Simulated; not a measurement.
# Run report: HfS2, single-point calculation

- system: HfS2 (slab, 6 atoms in the cell)
- method: DFT PBE+D3(BJ), scalar-relativistic, plane waves, PAW, PAW set soft_1, no spin polarisation

The structure derives from a Materials Project entry.

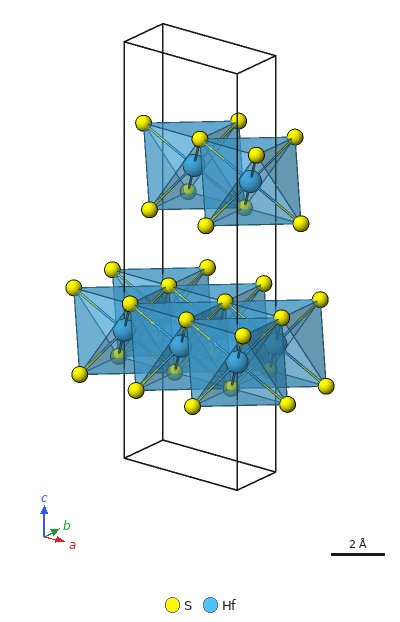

Figure 1. The input geometry (polyhedral view of the 2 × 1 repeat of the cell, with the vacuum cut short, seen slightly off an axis; polyhedra are completed across the faces of the cell).

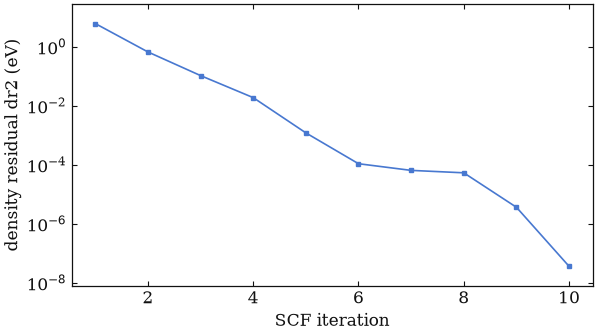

Figure 2. Convergence of the self-consistent field: density residual dr2 against the SCF iteration. The residual falls at every step.

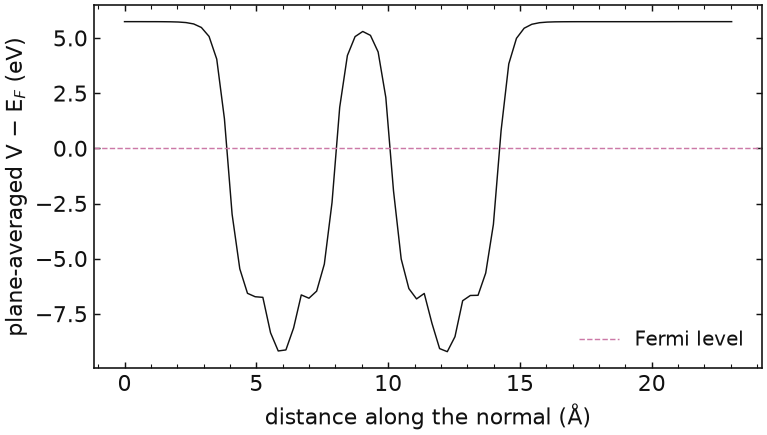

Figure 3. Plane average of the electrostatic potential energy of an electron across the cell, from the Fermi level. The vacuum level lies 5.75 eV above the Fermi level.

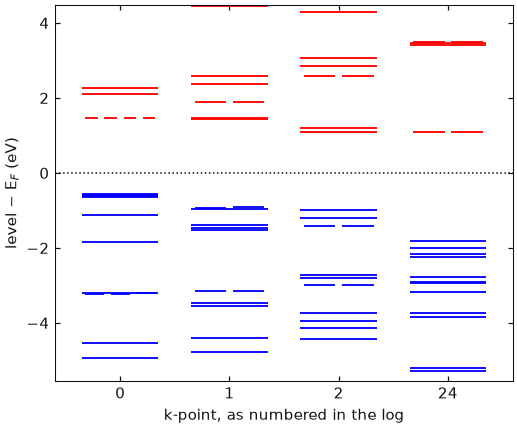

Figure 4. Kohn–Sham levels near the Fermi level (dotted) at the few k-points that the log prints; levels within 0.02 eV of each other stand side by side. Among these points the highest filled and lowest empty levels are 1.65 eV apart; the gap on the full mesh, 1.12 eV, has an edge at a point that isn't printed.

The input and output of the run follow.

Input file:
```yaml
crystal:
  lattice:
    - [3.6183523043, 0.0, 0.0]
    - [-1.8091761521, 3.1335850153, 0.0]
    - [0.0, 0.0, 23.3215601229]
  atoms:
    - { symbol: S, position: [0.6666666667, 0.3333333333, 0.1929545012] }
    - { symbol: Hf, position: [0.0, 0.0, 0.2553598473] }
    - { symbol: S, position: [0.3333333333, 0.6666666667, 0.3177651933] }
    - { symbol: S, position: [0.3333333333, 1.1666666667, 0.4588363731] }
    - { symbol: Hf, position: [-0.3333333333, 0.8333333333, 0.5212417192] }
    - { symbol: S, position: [0.0, 1.5, 0.5836470653] }
basis:
  ecutwfc: 420
kpoints:
  mp_grid: { grid: [9, 9, 1] }
hamiltonian:
  xc: pbe
  pseudopotentials: { kind: paw, paw: { folder: soft_1 } }
  dispersion: d3bj
scf:
  occupations: { method: gaussian, width: 0.05 }
output:
  forces: true
  eigenvalues: true
efield:
  axis: 3
  dipole_correction: true
  ramp_width: 0.04
```

Command:
```bash
dft run input.yaml --threads 1 --pin off --max-ram 3072MiB --backend cpu --events-out ev --progress --plain --runs-dir out
```

Log:
```
Engine: dft, aarch64-unknown-linux-gnu
Pseudopotentials: kind: paw
Pseudopotential: S, paw, valence charge 6, recommended cutoff 420 eV (normal), [file]
Pseudopotential: Hf, paw, valence charge 26, recommended cutoff 420 eV (normal), [file]
Functional definition: PBE
  parameter kappa = 0.804
  parameter beta = 0.06672455060314922
  exchange = pbe_x(kappa = kappa, mu = beta*pi^2/3)
  correlation = pbe_c(beta = beta)
Crystal: 6 atoms, lattice volume = 264.430 Å³
Basis set: ecut = 420 eV, 5093 PW (Γ), exchange–correlation on 50×50×320 points (8 copies of the dense FFT grid, shifted against one another)
Bands: 46, of which v1, the nominal top of the filled ones, is band 38 counted from 1 (37 counted from 0)
Symmetry: 2 space group operations
k-points: 25 of 81 (time reversal used)
Non-local potential: S, projectors of the file, l = 0: 2, l = 1: 2, l = 2: 1
Non-local potential: Hf, projectors of the file, l = 0: 3, l = 1: 2, l = 2: 2, l = 3: 3
PAW form: soft (Blöchl's): semilocal exchange-correlation on the pseudo side does not see the compensation charge
PAW one-centre angular grid: S, 110 points (default); XC on 64 Gauss nodes
PAW one-centre angular grid: Hf, 590 points (default); XC on 64 Gauss nodes
Initial density: superposition of atomic densities (neutral atoms: chi_scale 0, normalization atom)
Initial wavefunctions: pseudopotential atomic-orbital guess
Functional: x = pbe(κ = 0.804, μ = 0.2195149727645171), c = pbe(β = 0.06672455060314922)
SCF iter   1: F=—  HF=-35065.451500 eV  |F-HF|=—  |Δ(HF+E_count)|=         —  Δρ=3.79e-2  dr2=6.10e0  ethr=3.10e-3  p=0.000 e·Å  D=1.36e-6 V/Å  ΔV_dip=-0.00 eV  dr2_dipole=9.21e-9  V_vac-E_F(+/−)=6.76/6.76 eV  ⟨swp⟩=8.9  Hψ=5480  notcnv=0  defer=4
efield: sawtooth ramp at fractional position 0.8683 (placed from the atoms, in the widest stretch of the axis that holds none; the zero of the levels goes with the place), width 0.0400; the density the first Hamiltonian is built on has a dipole p = 0.000 e·Å; the dipole correction subtracts the counter field D = 1.36e-6 V/Å, which shifts the + side's vacuum level by -0.00 eV against the − side's; the planar-averaged density in the ramp window peaks in size at 2.3e-6 e/Å³
preconditioner: auto → Resta (q_TF=auto, 2.216 Å⁻¹)  ε∞=3.3  [insulator: Δε(μ)=2.085 eV  Ē_g=11.543 eV  σ=0.050 eV  W_gap=1.00  n_scr=58 (ndim 8)  ℏωp=17.7 eV  f_vac=0.478  D(μ)=0.00/eV (n_scr^D=0)  ε∞_Penn≈3.3  vacuum switching on, ρ_ref=9.7e-3 e/Å³]
SCF iter   2: F=—  HF=-35063.800678 eV  |F-HF|=—  |Δ(HF+E_count)|=    1.65e0  Δρ=1.52e-2  dr2=6.65e-1  ethr=3.10e-3  p=-0.000 e·Å  D=-2.59e-5 V/Å  ΔV_dip=0.00 eV  dr2_dipole=4.23e-8  V_vac-E_F(+/−)=6.43/6.43 eV  ⟨swp⟩=3.7  Hψ=2502  notcnv=0  defer=60
SCF iter   3: F=—  HF=-35063.688636 eV  |F-HF|=—  |Δ(HF+E_count)|=   1.12e-1  Δρ=6.79e-3  dr2=1.05e-1  ethr=8.75e-4  p=0.000 e·Å  D=2.57e-5 V/Å  ΔV_dip=-0.00 eV  dr2_dipole=5.83e-8  V_vac-E_F(+/−)=5.99/5.99 eV  ⟨swp⟩=2.1  Hψ=1942  notcnv=0  defer=60
SCF iter   4: F=—  HF=-35063.679140 eV  |F-HF|=—  |Δ(HF+E_count)|=   9.50e-3  Δρ=3.31e-3  dr2=1.88e-2  ethr=1.38e-4  p=-0.000 e·Å  D=-1.94e-5 V/Å  ΔV_dip=0.00 eV  dr2_dipole=3.16e-8  V_vac-E_F(+/−)=5.89/5.89 eV  ⟨swp⟩=3.0  Hψ=2245  notcnv=0  defer=60
SCF iter   5: F=—  HF=-35063.681518 eV  |F-HF|=—  |Δ(HF+E_count)|=   2.38e-3  Δρ=6.83e-4  dr2=1.20e-3  ethr=2.47e-5  p=0.000 e·Å  D=2.77e-5 V/Å  ΔV_dip=-0.00 eV  dr2_dipole=4.30e-8  V_vac-E_F(+/−)=5.80/5.80 eV  ⟨swp⟩=2.0  Hψ=1730  notcnv=0  defer=60
SCF iter   6: F=—  HF=-35063.681640 eV  |F-HF|=—  |Δ(HF+E_count)|=   1.22e-4  Δρ=1.94e-4  dr2=1.08e-4  ethr=1.58e-6  p=-0.000 e·Å  D=-1.77e-5 V/Å  ΔV_dip=0.00 eV  dr2_dipole=2.91e-8  V_vac-E_F(+/−)=5.76/5.76 eV  ⟨swp⟩=2.3  Hψ=2044  notcnv=0  defer=60
SCF iter   7: F=—  HF=-35063.681741 eV  |F-HF|=—  |Δ(HF+E_count)|=   1.01e-4  Δρ=7.97e-5  dr2=6.42e-5  ethr=1.43e-7  p=0.000 e·Å  D=3.89e-5 V/Å  ΔV_dip=-0.00 eV  dr2_dipole=1.06e-7  V_vac-E_F(+/−)=5.75/5.75 eV  ⟨swp⟩=2.3  Hψ=1875  notcnv=0  defer=60
SCF iter   8: F=—  HF=-35063.681800 eV  |F-HF|=—  |Δ(HF+E_count)|=   5.88e-5  Δρ=5.38e-5  dr2=5.31e-5  ethr=8.44e-8  p=-0.000 e·Å  D=-4.00e-5 V/Å  ΔV_dip=0.00 eV  dr2_dipole=1.21e-7  V_vac-E_F(+/−)=5.75/5.75 eV  ⟨swp⟩=2.6  Hψ=1950  notcnv=0  defer=60
SCF iter   9: F=—  HF=-35063.681796 eV  |F-HF|=—  |Δ(HF+E_count)|=   4.12e-6  Δρ=1.50e-5  dr2=3.61e-6  ethr=6.98e-8  p=-0.000 e·Å  D=-6.45e-6 V/Å  ΔV_dip=0.00 eV  dr2_dipole=4.37e-9  V_vac-E_F(+/−)=5.75/5.75 eV  ⟨swp⟩=2.0  Hψ=1224  notcnv=0  defer=60
SCF iter  10: F=-35063.681796 eV  HF=-35063.681796 eV  |F-HF|=3.13e-8  |Δ(HF+E_count)|=   3.49e-9  Δρ=2.56e-6  dr2=3.59e-8  ethr=1.32e-10  p=-0.000 e·Å  D=-6.69e-6 V/Å  ΔV_dip=0.00 eV  dr2_dipole=4.22e-9  V_vac-E_F(+/−)=5.75/5.75 eV  ⟨swp⟩=15.4  Hψ=7044  notcnv=0
SCF 1 converged in 10 iterations: F = -35063.681796 eV  dr2 = 3.59e-8
  greatest PAW one-centre occupation: 0.999 electrons in one spin orbital (limit 2), on the Hf atom at site 4 (counted from 0), in its partial waves of l = 0
SCF converged after 10 iterations
Free energy (F): -35063.681796 eV
Harris-Foulkes:  -35063.681796 eV  (|F-HF|=3.13e-8)
Internal energy: -35063.681796 eV  (E = F + TS)
E sigma→0 (E₀):  -35063.681796 eV
Fermi energy:    1.701807 eV
Dipole field:    D = 0.000069 V/Å  (p = 0.000101 e·Å, saw-weighted, corrected)
Work function:   Φ+ = 5.7464 eV   Φ− = 5.7480 eV
Levels:          The Fermi level and band energies are counted from a zero that moves with the ramp; work functions are not
--- Per-component energies (eV) ---
  E_band       = -1013.743978
  E_kinetic    = 1232.219413
  E_local      = -67405.058828  (includes V_loc(G=0)·N_el)
  E_nonlocal   = 260.097731
  E_hartree    = 32947.844581
  E_xc         = -887.736621
  E_vxc        = -838.997582  (∫ρ·V_xc dr)
  E_paw        = -17829.618124  (= ΣΔE_a)
  E_vpaw       = -157.671119  (= ΣTr[D̂ρ^β])
  E_aug_tail   = 0.000163  (compensation charges beyond the density's cutoff)
  E_efield     = 0.000000  (sawtooth field / dipole correction)
  E_vefield    = 0.000000  (∫n·V_field dr)
  E_ewald      = 16620.181636
  E_disp       = -1.611748  (pairwise vdW)
  E_smearing   = -0.000000  (= −TS)
  E_closure    = 0.000000  (closes the sum)
  Σ components = -35063.681796   (vs F -35063.681796, Δ=0.00e0)
--- Forces (eV/Å), atoms counted from 1 ---
  atom   1  S     -0.00047690    -0.00027534     0.00780090
  atom   2  Hf    -0.00181418    -0.00104742     0.04355610
  atom   3  S     -0.00479422    -0.00276795     0.02858487
  atom   4  S      0.00479425     0.00276796    -0.02870139
  atom   5  Hf     0.00181372     0.00104715    -0.04344104
  atom   6  S      0.00047731     0.00027558    -0.00784388
  max |Σ_I F_I| component: 4.44e-5 eV/Å
--- Band table (eV; the first three rows and the last of 25) ---
  k-point 0: bands = ["-60.8463", "-60.8460", "-29.4979", "-29.4977", "-29.3861", "-29.3859", "-29.3858", "-29.3856", "-11.8192", "-11.7482", "-10.9807", "-10.9564", "-10.7782", "-10.7778", "-10.7570", "-10.7570", "-10.7566", "-10.7566", "-10.7491", "-10.7490", "-10.7487", "-10.7486", "-10.7375", "-10.7371", "-10.2223", "-10.1269", "-3.2470", "-2.8332", "-1.5264", "-1.5180", "-1.5099", "-1.5014", "-0.1411", "0.5724", "1.0626", "1.0896", "1.1151", "1.1411", "3.1635", "3.1641", "3.1648", "3.1657", "3.8181", "3.9668", "6.4601", "6.7063"]
  k-point 1: bands = ["-60.8455", "-60.8453", "-29.4933", "-29.4931", "-29.4097", "-29.4094", "-29.3914", "-29.3911", "-11.6834", "-11.6138", "-10.9667", "-10.9444", "-10.7769", "-10.7765", "-10.7554", "-10.7550", "-10.7517", "-10.7512", "-10.7495", "-10.7490", "-10.7480", "-10.7474", "-10.7403", "-10.7398", "-10.2380", "-10.1500", "-3.0844", "-2.6908", "-1.8497", "-1.7556", "-1.4417", "-1.4415", "0.1698", "0.2382", "0.3239", "0.7424", "0.7772", "0.7873", "3.1419", "3.1722", "3.5803", "3.5805", "4.0690", "4.2738", "6.1671", "6.2466"]
  k-point 2: bands = ["-60.8435", "-60.8433", "-29.4823", "-29.4820", "-29.4686", "-29.4684", "-29.4048", "-29.4046", "-11.3385", "-11.2780", "-10.9272", "-10.9104", "-10.7737", "-10.7733", "-10.7547", "-10.7543", "-10.7518", "-10.7513", "-10.7507", "-10.7503", "-10.7462", "-10.7458", "-10.7119", "-10.7061", "-10.2764", "-10.2077", "-2.7180", "-2.4425", "-2.2409", "-2.0390", "-1.2998", "-1.2996", "-1.1078", "-1.0232", "0.2859", "0.2878", "0.4955", "0.7070", "2.7932", "2.8872", "4.2902", "4.2908", "4.5514", "4.7782", "5.9959", "6.2439"]
  k-point 24: bands = ["-60.8394", "-60.8391", "-29.5776", "-29.5774", "-29.4569", "-29.4567", "-29.4462", "-29.4459", "-10.8997", "-10.8891", "-10.7929", "-10.7824", "-10.7670", "-10.7665", "-10.7626", "-10.7622", "-10.7615", "-10.7610", "-10.7509", "-10.7504", "-10.7406", "-10.7402", "-10.5749", "-10.5244", "-10.0503", "-9.9928", "-3.5705", "-3.5099", "-2.1301", "-2.0400", "-1.4629", "-1.2473", "-1.2194", "-1.0789", "-0.5408", "-0.4566", "-0.2990", "-0.1142", "2.7891", "2.7911", "5.1228", "5.1747", "5.2038", "5.2044", "6.8118", "6.9659"]
```

Summary:

| quantity | value |
| --- | --- |
| outcome | converged |
| electrons treated | 76 |
| free energy | −35063.6818 eV |
| vacuum level above the Fermi level, top face | 5.75 eV |
| vacuum level above the Fermi level, bottom face | 5.75 eV |
| Fermi energy | 1.702 eV |
| gap on the k-point mesh | 1.12 eV |
| work function (upper face) | 5.75 eV |
| largest force (length of the vector) | 0.044 eV/Å |
| hardware | 1 thread of Arm Neoverse N1, 98 GiB of memory available, shared host |
| wall time | 69 s |
| peak memory | 0.52 GiB |

Spin–orbit coupling is left out, which matters for Hf.
